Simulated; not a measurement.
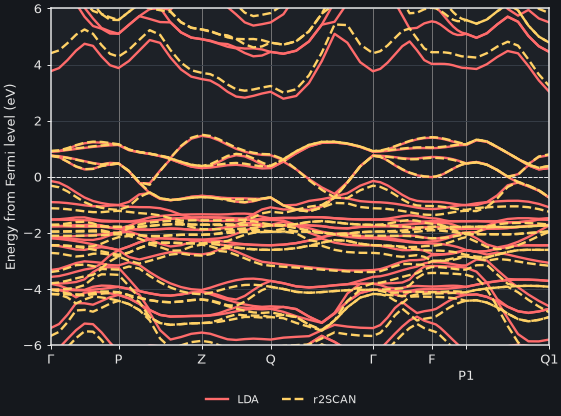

Band structures of NiS, space group R3m, 6 atoms in the primitive cell (a = 9.619 Å, c = 3.150 Å (hexagonal axes)), by two methods on the same cell. Each is counted from its own Fermi level.

**What changes from one method to the other?**

Both give a metal. Levels within 1 eV of the Fermi level differ by 0.04 eV on average and by 0.19 eV at most (between Q and Γ). Filled levels 1 to 5 eV under it lie 0.19 eV higher on average in LDA than in r2SCAN.

Settings. LDA: all-electron LAPW, collinear spin, ferromagnetic start that ends with little or no moment, no spin-orbit coupling, 9×9×9 k mesh, Fermi-Dirac smearing of 0.05 eV. r2SCAN: all-electron LAPW, collinear spin, ferromagnetic start that ends with little or no moment, no spin-orbit coupling, 9×9×9 k mesh, Fermi-Dirac smearing of 0.05 eV.

In reduced coordinates of the cell that was run, P is (0.345, −0.655, 0.345), Z is (0.5, −0.5, 0.5), Q is (0.19, 0.19, 0.19), F is (0.5, −0.5, 0), P1 is (0.655, −0.345, −0.345) and Q1 is (0.81, −0.19, −0.19). The cell is at −4 GPa in r2SCAN and −12 GPa in LDA.

Wall times with 6 atoms in the input: LDA band structure, 8.3 min; r2SCAN band structure, 10 min. They ran on 4 threads of AMD EPYC (Zen 3). This isn't a like-for-like benchmark. The hosts were shared with other jobs. The program was a development build.
